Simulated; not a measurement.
```
In Ga N Li
1.0
    -3.30353    5.72188    0.00000
    -3.30353   -5.72188    0.00000
     0.00000    0.00000   10.83082
In Ga N Li
4 12 16 1
Cartesian
  -3.3098 5.6794 0.0652
  -1.6917 2.8767 0.0652
  -4.9279 2.8768 0.0653
  -3.3098 -0.0037 10.8229
  -3.3098 3.8110 2.8844
  -1.6574 0.9504 2.8312
  -4.9621 0.9503 2.8312
  -3.3098 -1.9116 2.8312
  -3.3097 3.8110 8.0251
  -1.7278 0.9097 7.9225
  -4.8917 0.9097 7.9225
  -3.3098 -1.8303 7.9225
  -0.0063 -0.0085 5.4078
  -1.6622 2.8597 5.4078
  -1.6538 -2.8621 5.4078
  -3.3098 -0.0036 5.3544
  -3.3098 3.8109 0.9622
  -1.6634 0.9469 0.8932
  -4.9563 0.9470 0.8932
  -3.3098 -1.9048 0.8932
  -3.3098 3.8110 6.0522
  -1.6682 0.9442 5.9903
  -4.9514 0.9442 5.9903
  -3.3098 -1.8991 5.9903
  -0.0063 0.0000 3.4556
  -1.6549 2.8556 3.4556
  -1.6611 -2.8663 3.4556
  -3.3098 -0.0036 3.4198
  -3.3098 -5.6873 8.6163
  -4.9285 -2.8837 8.6163
  -1.6910 -2.8837 8.6163
  -3.3098 -0.0036 8.6103
  -3.3097 -3.8182 9.1986
```

Spin-polarised.

These are results of an electronic-structure code, DFT PBE, scalar-relativistic, plane waves, PAW, not measurements.

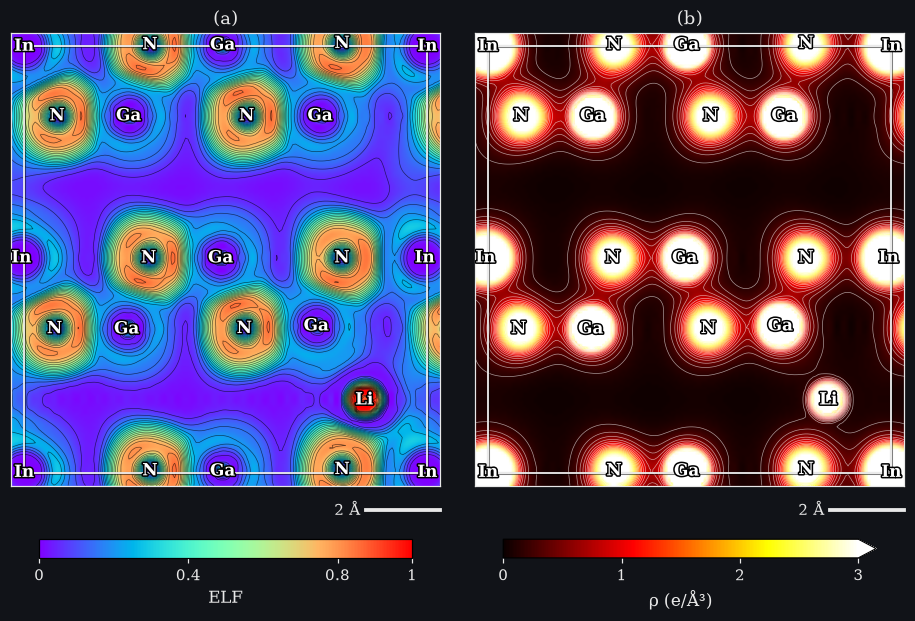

LiIn$_{4}$Ga$_{12}$N$_{16}$ (cell with a defect). (a) electron localisation function; (b) valence charge density (pseudo) on the (110) plane of the calculation cell.

In a PAW calculation such maps are meaningful between the atoms, not at the nuclei.

Question: Read the bonding off the picture.

Answer: Atoms in the plane: In, Ga, N and Li. Ga–N (1.92 Å): the density is about 0.8 e/Å³ at the midpoint; the ELF peaks at about 0.85 in the valence shell of N, 0.6 Å from its nucleus, and is about 0.45 at the midpoint. Li–N (1.96 Å): the density is about 0.42 e/Å³ at the midpoint; the ELF peaks at about 0.80 in the valence shell of N, 0.7 Å from its nucleus, and is about 0.55 at the midpoint. In–N (2.07 Å): the density is about 0.69 e/Å³ at the midpoint; the ELF peaks at about 0.85 in the valence shell of N, 0.6 Å from its nucleus, and is about 0.25 at the midpoint (no localised pair shows between them). Ga–N (1.97 Å): ρ is about 0.74 e/Å³ halfway; the ELF peaks at about 0.85 in the valence shell of N, 0.6 Å from its nucleus, and is about 0.50 at the midpoint. Ga–N (2.03 Å): ρ is about 0.63 e/Å³ halfway; the ELF peaks at about 0.85 in the valence shell of N, 0.7 Å from its nucleus, and is about 0.45 at the midpoint. Between the atoms the lowest density in this plane is 0.02 e/Å³. The features right at Li lie inside the PAW spheres, where the map follows smoothed inner orbitals and isn't to be read closely.

Cost: the PBE relaxation behind this (33 atoms in its input) took 6.4 min of wall time on 4 threads of Arm Neoverse V2, with a peak memory of 2 GiB. Launch command: `dft run input.yaml --threads 4 --pin off --max-ram 10240MiB --backend cpu --events-out ev --progress --plain --runs-dir out`. The host was shared, and the program was a development build.
